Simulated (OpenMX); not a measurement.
# A series of single points on LiCl

System: LiCl (Fm-3m, 2 atoms in the cell).
Method: Kohn-Sham DFT of a periodic cell, PBE, OpenMX 2013 PBE set, no spin polarisation (OpenMX 3.8.5).

The 7 runs differ only in the geometry, by an even scaling of the cell at fixed fractional positions. The structure derives from an entry of the Crystallography Open Database.

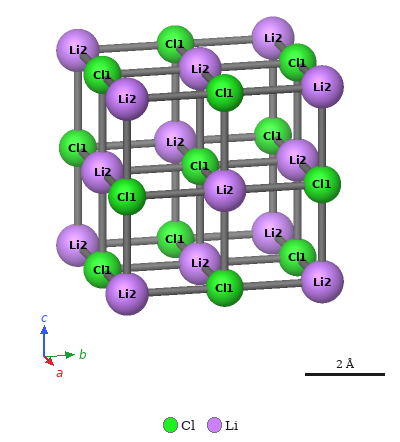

Figure 1. The structure of run 4 (ball-and-stick view of the cell 4 times as large as that of the calculation, set on its symmetry axes, seen slightly off an axis; atoms are numbered from 1 in the order of the input).

## Input of run 4
```
System.CurrrentDirectory             ./
System.Name                          LiCl
DATA.PATH                            ./DFT_DATA13
level.of.stdout                      1
level.of.fileout                     1
Species.Number                       2
<Definition.of.Atomic.Species
  Cl  Cl7.0-s2p2d1f1         Cl_PBE13
  Li  Li8.0-s3p2             Li_PBE13
Definition.of.Atomic.Species>

Atoms.Number                         2
Atoms.SpeciesAndCoordinates.Unit     FRAC
<Atoms.SpeciesAndCoordinates
    1  Cl    0.5000000000    0.5000000000    0.5000000000   3.500  3.500
    2  Li    0.0000000000    0.0000000000    0.0000000000   1.500  1.500
Atoms.SpeciesAndCoordinates>

Atoms.UnitVectors.Unit               Ang
<Atoms.UnitVectors
     0.0000000000    2.5647700000    2.5647700000
     2.5647700000    0.0000000000    2.5647700000
     2.5647700000    2.5647700000    0.0000000000
Atoms.UnitVectors>

scf.XcType                           GGA-PBE
scf.SpinPolarization                 off
scf.ElectronicTemperature            580.226
scf.energycutoff                     300.0
scf.maxIter                          100
scf.EigenvalueSolver                 band
scf.Kgrid                            9 9 9
scf.Mixing.Type                      rmm-diisk
scf.Init.Mixing.Weight               0.05
scf.Min.Mixing.Weight                0.001
scf.Max.Mixing.Weight                0.3
scf.Mixing.History                   25
scf.Mixing.StartPulay                8
scf.criterion                        1.0e-8
scf.stress.tensor                    on
MD.Type                              nomd
```

Command:
```bash
openmx LiCl.dat -nt 1 > LiCl.std
```

Lattice vectors (Å) and fractional positions of run 4:
```
   0.000000    2.564770    2.564770
   2.564770    0.000000    2.564770
   2.564770    2.564770    0.000000
Cl  0.500000  0.500000  0.500000
Li  0.000000  0.000000  0.000000
```

Run 2 has the same physical settings and fractional positions; its lattice vectors (Å) are:
```
   0.000000    2.530107    2.530107
   2.530107    0.000000    2.530107
   2.530107    2.530107    0.000000
```

## Results, with one run withheld

| run | volume per atom (Å³) | free energy per atom, from the lowest run given (meV) | gap on the mesh (eV) |
| --- | --- | --- | --- |
| 1 | 15.859 | 13.19 | 6.90 |
| 2 | 16.196 | ? | ? |
| 3 | 16.534 | 3.36 | 6.60 |
| 4 | 16.871 | 0.96 | 6.47 |
| 5 | 17.209 | 0.00 | 6.34 |
| 6 | 17.546 | 0.27 | 6.22 |
| 7 | 17.883 | 1.69 | 6.11 |

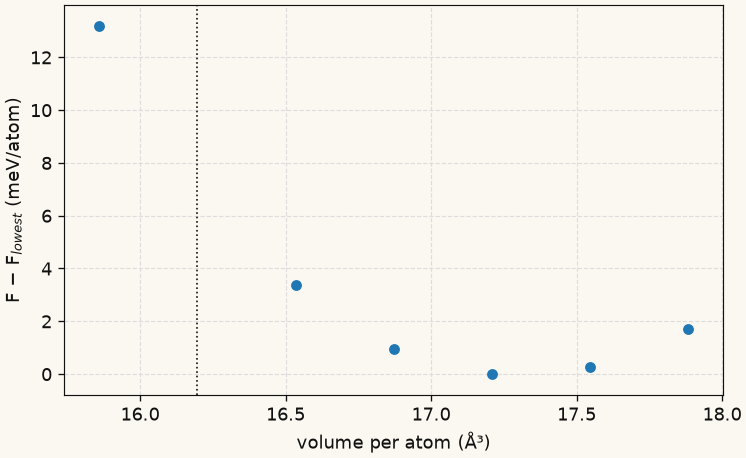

Figure 2. Free energy per atom of the runs given; the dotted line marks run 2.

What should run 2 give?

A cubic polynomial in V^(−2/3) (the Birch–Murnaghan form), fitted to the 6 runs given, misses them by at most 0.01 meV per atom. With x = V^(−2/3) − 0.15148 Å⁻², it reads F = 0.56957 + 638.38 x + 1.6551e+05 x² + 6.3294e+05 x³ (meV per atom). At run 2 it gives 7.37 meV per atom, and the run itself gives 7.40. The fit has its minimum at 17.295 Å³ per atom, where V d²F/dV² gives 29.8 GPa: the bulk modulus at this level, since symmetry fixes the shape and the positions. The gap on the mesh goes, without turning, from 6.90 eV in run 1 to 6.11 eV in run 7; run 2 has 6.75 eV. These are gaps of this functional on this mesh, which can miss the band edges; they aren't the measured gap.

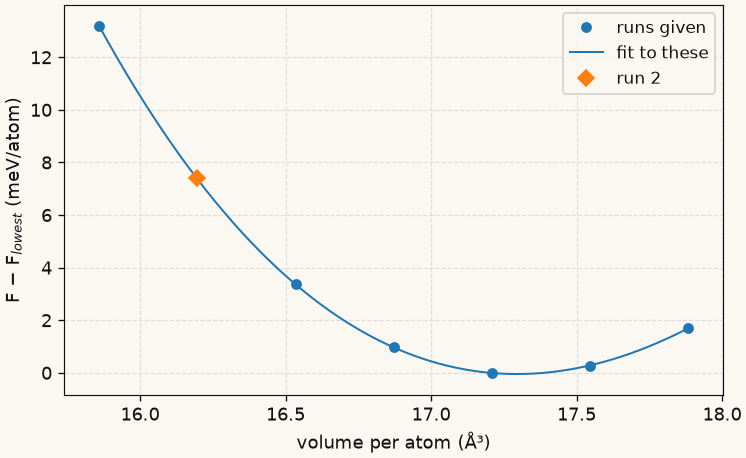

Figure 3. The fit and the withheld run.

## Some lines of the output (run 2)
```
[...]
  Cell_Volume =    218.596403017332 (Bohr^3)
        Total energy (Hartree) at MD = 1
   kloop=0
   kloop=1
   kloop=364
```

Notes: With a small basis of atomic orbitals these values can differ much from converged plane-wave results.

Run times: 7 timed runs behind this (PBE single point; inputs of 2 atoms) took 53 to 59 s of wall time each (median 54 s), on one thread of Arm Neoverse V2. The hosts were shared with other jobs, which can slow a run.
